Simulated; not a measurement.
The calculation's input:

```
crystal:
  lattice:
    - [0.0, 0.0, -6.390453326]
    - [3.2410431085, -5.6136513333, 0.0]
    - [-6.4820862168, -1.0e-10, 0.0]
  atoms:
    - { symbol: Mo, position: [0.5, 0.0, 0.5] }
    - { symbol: Mo, position: [0.0, 0.0, 0.5] }
    - { symbol: Mo, position: [0.5, 0.5, 0.5] }
    - { symbol: Mo, position: [0.0, 0.5, 0.5] }
    - { symbol: Mo, position: [0.5, 0.0, 1.0] }
    - { symbol: Mo, position: [0.0, 0.0, 1.0] }
    - { symbol: Mo, position: [0.5, 0.5, 1.0] }
    - { symbol: Mo, position: [0.0, 0.5, 1.0] }
    - { symbol: "N", position: [0.25, 0.1666666667, 0.3333333333] }
    - { symbol: P, position: [0.75, 0.1666666667, 0.3333333333] }
    - { symbol: P, position: [0.25, 0.6666666667, 0.3333333333] }
    - { symbol: P, position: [0.75, 0.6666666667, 0.3333333333] }
    - { symbol: P, position: [0.25, 0.1666666667, 0.8333333333] }
    - { symbol: P, position: [0.75, 0.1666666667, 0.8333333333] }
    - { symbol: P, position: [0.25, 0.6666666667, 0.8333333333] }
    - { symbol: P, position: [0.75, 0.6666666667, 0.8333333333] }
basis:
  ecutwfc: 420
  xc_grid: 2
kpoints:
  mp_grid: { grid: [4, 5, 5], shift: [0.5, 0.0, 0.0] }
hamiltonian:
  xc: pbe
scf:
  occupations: { method: gaussian, width: 0.1 }
output:
  forces: true
  stress: false
  eigenvalues: true
  write_density: true
  write_potential: true
  elf: true
  volumetric_format: npy
relax:
  adjacent_minimum: "off"
  f_tol: 0.025
  max_steps: 45
```

Run with:

```sh
dft run input.yaml --threads 4 --pin off --max-ram 10240MiB --backend cpu --events-out ev --progress --plain --runs-dir out
```

The fields are those of the run's last geometry, not of the input's.

Computed without spin polarisation.

Level of theory: DFT PBE, scalar-relativistic, plane waves, PAW.

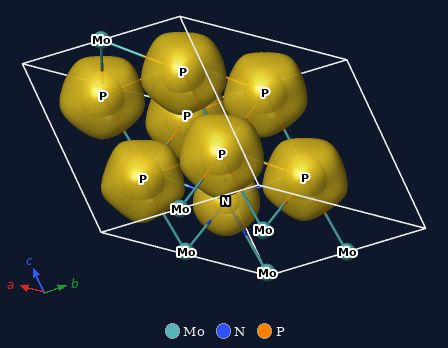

Mo8P7N (cell with a defect). Isosurface of the ELF at 0.6 (yellow), seen at an oblique angle. Core shells and regions of very low density are left out. Sticks mark near contacts.

In a PAW calculation such maps are meaningful between the atoms, not at the nuclei.

Identify the bonds, lone pairs and shells in this picture.

Answer. The ELF exceeds this value in one region wrapped around N (its valence shell) and seven regions wrapped around P (the valence shell of each), counted in one cell of 16 atoms. Regions shared between cells count once. Along the contacts the grid gives the following. Mo–N (2.37 Å): the ELF peaks at about 0.80 in the valence shell of N, 0.7 Å from its nucleus, and is about 0.20 at the midpoint. Mo–P (2.43 Å): the ELF peaks at about 0.80 in the valence shell of P, 0.8 Å from its nucleus, and is about 0.45 at the midpoint.

Does the calculation give a band gap?

Answer. It has no gap at the Fermi level in this calculation.

The PBE relaxation behind this (16 atoms in its input) needed 26 s on 4 threads of AMD EPYC 7B13 (Zen 3), with a peak memory of 0.85 GiB. The host was shared, and the program was a development build.
